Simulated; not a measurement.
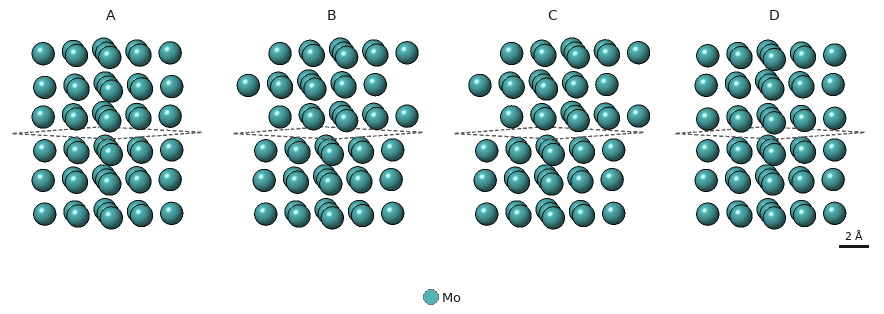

Frames of a one-coordinate scan of a crystal of Mo (Im-3m). A spheres-only model of the layers on both sides of the dashed plane, seen from the side, nearly along that plane.

All numbers below come from DFT PBE, scalar-relativistic, plane waves, PAW. (plane-wave cutoff 420 eV; k-point mesh 18 × 18 × 6; occupations gaussian; smearing width 0.15 eV; no spin polarisation). Energies (free energies at the smearing named) are counted from the cell as listed in its source, which wasn't relaxed.

Q: What is being scanned?

A: The crystal above a cut along the (0 1 1) plane of the conventional cell (between a plane of Mo below and one of Mo above, 2.22 Å apart) is slid rigidly by fractions of an in-plane lattice vector 4.44 Å long (a generalised stacking fault). In the frames the slip is 0.00 (A), 0.25 (B), 0.417 (C), 0.50 (D). One cut stands in each cell, which starts 8.9 Å high; nothing is relaxed, and the dashed outline marks the cut. Their energies are 0 mJ/m², 1466 mJ/m², 3043 mJ/m², 3521 mJ/m².

Cost: 7 of the runs behind this (PBE single point; inputs of 4 atoms) needed 17 to 28 s of wall time each (median 20 s), on 2 threads of Arm Neoverse V1 or Intel Xeon 6975P-C (Granite Rapids). The hosts were shared, and the program was a development build.
